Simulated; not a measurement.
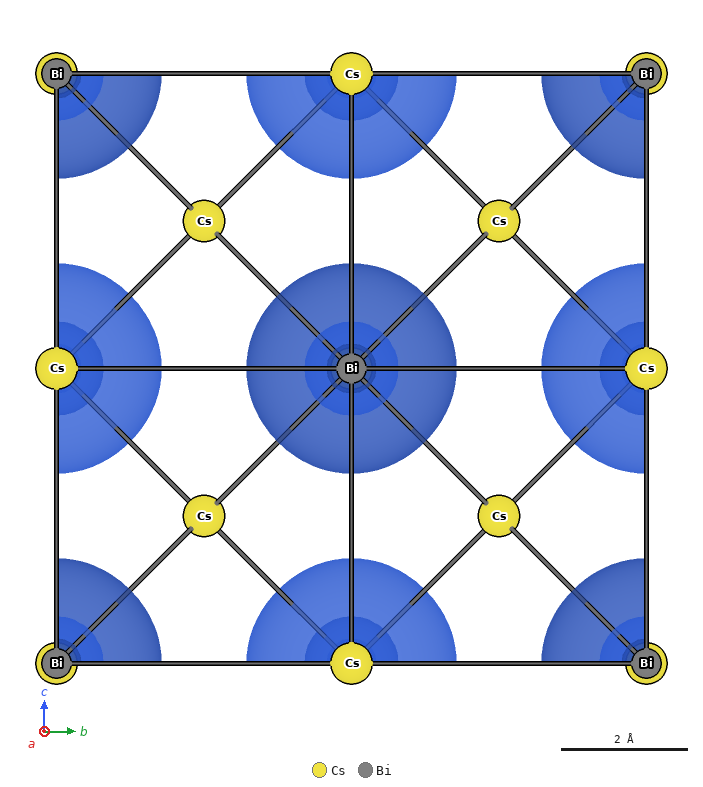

*Cs3Bi. Density of the Kohn–Sham states from −0.6 to 0.0 eV about the valence-band maximum (the top of the valence band), scaled to one electron a cell: blue surface at 0.015 1/Å³, in the conventional cell seen along the a axis.*

Space group Fm-3m. Spin-orbit coupling, left out here, splits and shifts the levels of such heavy elements, by tenths of an eV up to several eV. The cell comes from a database of computed structures, not from a measurement.

Computed with an electronic-structure code, DFT PBE, scalar-relativistic, plane waves, PAW.

The plotted fields are those of the smooth pseudo-waves, so they aren't physical inside the PAW spheres.

```xyz
16
Lattice="9.3932 0.0000 0.0000 0.0000 9.3932 0.0000 0.0000 0.0000 9.3932" Properties=species:S:1:pos:R:3 pbc="T T T"
Cs    2.3483    2.3483    2.3483
Cs    7.0449    7.0449    2.3483
Cs    7.0449    2.3483    7.0449
Cs    2.3483    7.0449    7.0449
Cs    7.0449    2.3483    2.3483
Cs    2.3483    7.0449    2.3483
Cs    2.3483    2.3483    7.0449
Cs    7.0449    7.0449    7.0449
Cs    4.6966    0.0000    0.0000
Cs    0.0000    4.6966    0.0000
Cs    0.0000    0.0000    4.6966
Cs    4.6966    4.6966    4.6966
Bi    0.0000    0.0000    0.0000
Bi    4.6966    4.6966    0.0000
Bi    4.6966    0.0000    4.6966
Bi    0.0000    4.6966    4.6966
```

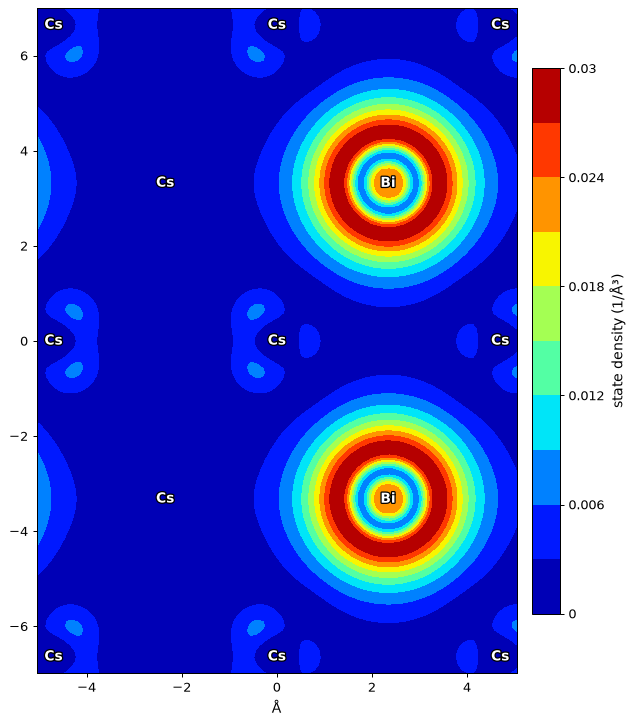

Second picture: a map on the (011) plane of the conventional cell.

Question: What is the character of these states?

Answer: Projected on a minimal set of atomic orbitals (Löwdin), they are Bi 6p (90 %) and Cs 6s (10 %).
In space (atomic cells sized by Bader volumes) the density divides as Bi about 75 % and Cs about 25 %.

Timing: of two timed runs behind this (inputs of 4 atoms), the shorter took 6.6 s of wall time and the longer 21 s, on one thread of Arm Neoverse V2. Launch command: `dft run input.yaml --threads 1 --pin off --max-ram 2560MiB --backend cpu --events-out ev --progress --plain --runs-dir out`. The hosts were shared, and the program was a development build.
